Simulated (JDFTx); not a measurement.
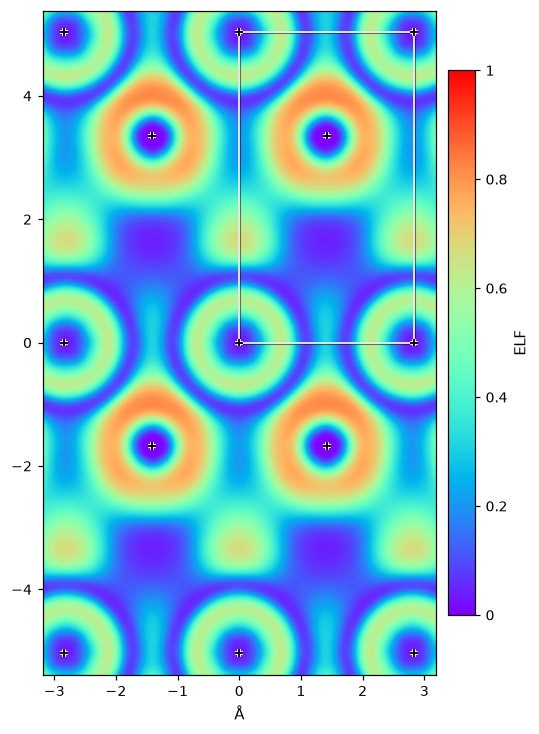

The electron localisation function on a plane through atoms (crosses mark nuclei in the plane).

Computed with JDFTx 1.7.0 (patched build), Kohn-Sham DFT of a periodic cell, r2SCAN, SG15-PBE-1.2.

Candidates:
A. WC, a = 2.91 Å, b = 2.91 Å, c = 2.84 Å, α = 90.00°, β = 90.00°, γ = 120.00°. Space group P-6m2; computed pressure about −8 GPa in this cell.
B. YSb, a = 6.11 Å, b = 6.11 Å, c = 6.11 Å, α = 90.00°, β = 90.00°, γ = 90.00°. Space group Fm-3m; computed pressure about 2 GPa in this cell.

Which candidate gave the map?

Candidate A: WC on the (110) plane of the conventional cell, which holds W and C. W–C (2.20 Å): the ELF peaks at about 0.80 in the valence shell of C, 0.7 Å from its nucleus, and is about 0.10 at the midpoint. W–W (2.84 Å): the ELF is about 0.30 at the midpoint.

Wall times with 2 atoms in the input: r2SCAN single point, 1.7 min on one thread of Intel Xeon 6975P-C (Granite Rapids); r2SCAN equation of state, 2 min on 2 threads of Arm Neoverse V1. This isn't a like-for-like benchmark. The hosts were shared, so the times are rough.
